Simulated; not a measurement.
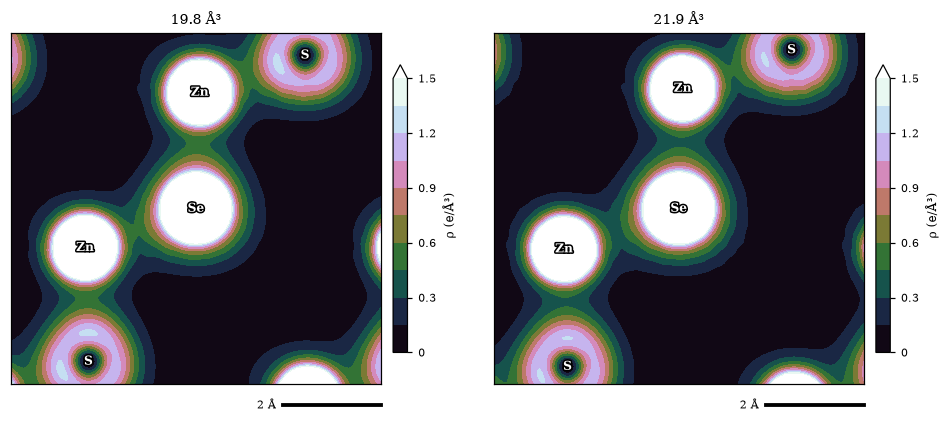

Zn2SeS. The valence pseudo-density of cells scaled evenly to different volumes (given per atom above each panel), on the (101̄) plane of each (indices in the axes of the cell below), at one length scale and on one colour scale.

A structure from a database of computed crystals, not necessarily the ambient phase.

Computed with an electronic-structure code, Kohn-Sham DFT of a periodic cell, PBE, built-in PAW.

In a PAW calculation such maps are meaningful between the atoms, not at the nuclei.

The largest cell:

```xyz
4
Lattice="3.9589 0.0000 0.0000 -1.9795 1.1428 6.4677 1.9795 -3.4285 0.0000" Properties=species:S:1:pos:R:3 pbc="T T T"
Se    1.9795   -1.1429    5.6500
Zn    1.9795   -1.1429    3.1635
Zn    0.0000    0.0000    0.0726
S     0.0000    0.0000    2.4322
```

| volume (Å³/atom) | Zn–S contact in the plane (Å) | ρ at its midpoint (e/Å³) | pressure (GPa) | gap on the mesh (eV) | 
| --- | --- | --- | --- | --- |
| 19.84 | 2.281 | 0.566 | 7.4 | 1.74 | 
| 21.52 | 2.344 | ? | ? | ? | 
| 21.95 | 2.360 | 0.493 | −0.3 | 1.33 | 

> What values belong in the row with question marks?

Over the known rows ln ρ falls by 1.75 per Å of Zn–S distance (the line through the two), which gives 0.507 e/Å³ at 2.344 Å; the calculation gives 0.507 e/Å³. For the pressure, a straight line in volume between the neighbouring rows gives 1.3 GPa; the calculation gives 0.9, lower because pressure rises ever faster on compression. For the gap on the mesh, a straight line in volume between the neighbouring rows gives 1.41 eV; the calculation gives 1.41.

Cost: 3 timed runs behind this (PBE single point; inputs of 4 atoms) needed 10 to 11 s of wall time each, on 2 threads of Arm Neoverse V1. Launch command: `dft run input.yaml --threads 2 --pin off --max-ram 5120MiB --backend cpu --events-out ev --progress --plain --runs-dir out`. The hosts were shared, and the program was a development build.
